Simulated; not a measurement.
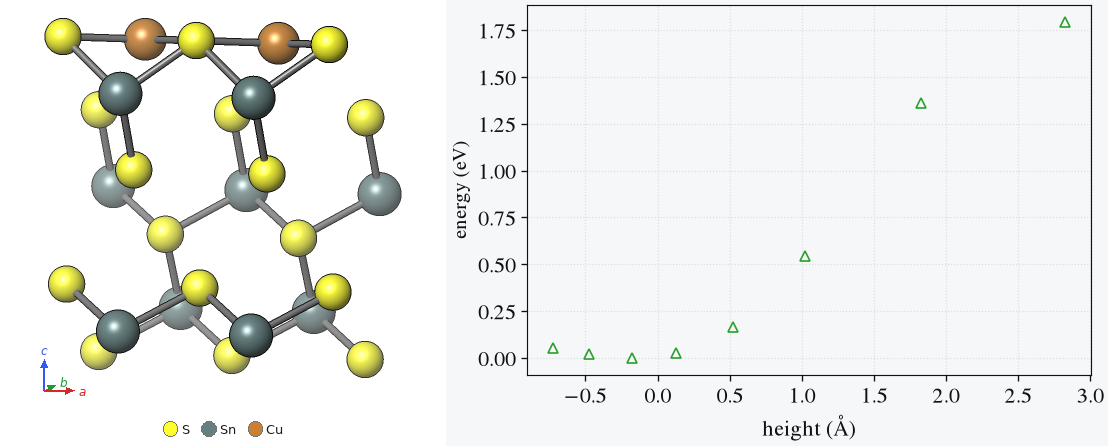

The plot gives the computed energy against height for Cu lifted off a slab of content Sn₃S₆. The slab (repeated in the plane, vacuum cut away) is drawn beside the plot.

The given structure:
```xyz
10
Lattice="3.6513 0.0000 0.0000 0.0000 6.0589 0.0000 0.0000 0.0000 27.4323" Properties=species:S:1:pos:R:3 pbc="T T T"
S     0.0000    4.5851    8.4999
Sn    1.8256    0.0000    9.5541
S     0.0000    1.4738   10.6081
S     1.8256    4.5851   11.6620
Sn    0.0000   -0.0679   12.7418
S     1.8256    1.5263   13.6857
S     0.0000    4.6471   14.9073
Sn    1.8256    0.2345   15.8372
S     0.0000    1.1307   17.2105
Cu    1.8256    2.6454   17.0357
```

How it was computed, with an electronic-structure code: energy and normal force of an adatom against its height over the highest atom of the given rigid slab, above the lowest point of a coarse grid of places, energies count from that point, plane waves with PAW datasets, Γ-centred k mesh. Level: PBEsol, collinear spin.

- wave cutoff: 420 eV
- k mesh: 7×5×1
- occupations: Gaussian
- smearing width: 0.05 eV
- boundary: dipole corrected
- adsorbate: Cu

From this curve and the settings, what does the calculation give for the force along normal at the same points?

The force along normal goes from 0.121 eV/Å at height −0.725 Å to −0.214 eV/Å at 2.825 Å, not monotonically, with a low of −0.974 eV/Å at 1.025 Å, and changes sign near −0.2 Å.

| height (Å) | force along normal (eV/Å) |
| --- | --- |
| −0.725 | 0.121 |
| −0.475 | 0.119 |
| −0.175 | −0.001 |
| 0.125 | −0.188 |
| 0.525 | −0.525 |
| 1.025 | −0.974 |
| 1.825 | −0.742 |
| 2.825 | −0.214 |

Note: bands overlap; starting moments lost; xc potential rough in thin density.

Wall times with 10 atoms in the input: PBEsol single point (7 runs), 50 to 82 s each; PBEsol relaxation, 3.4 min. They ran on 4 threads of Intel Xeon Platinum 8259CL (Skylake/Cascade Lake). Launch command: `dft run input.yaml --threads 4 --pin off --max-ram 10240MiB --backend cpu --events-out ev --progress --plain --runs-dir out`. The times give a sense of scale, and aren't a controlled comparison. The hosts were shared with other jobs. The program was a development build.
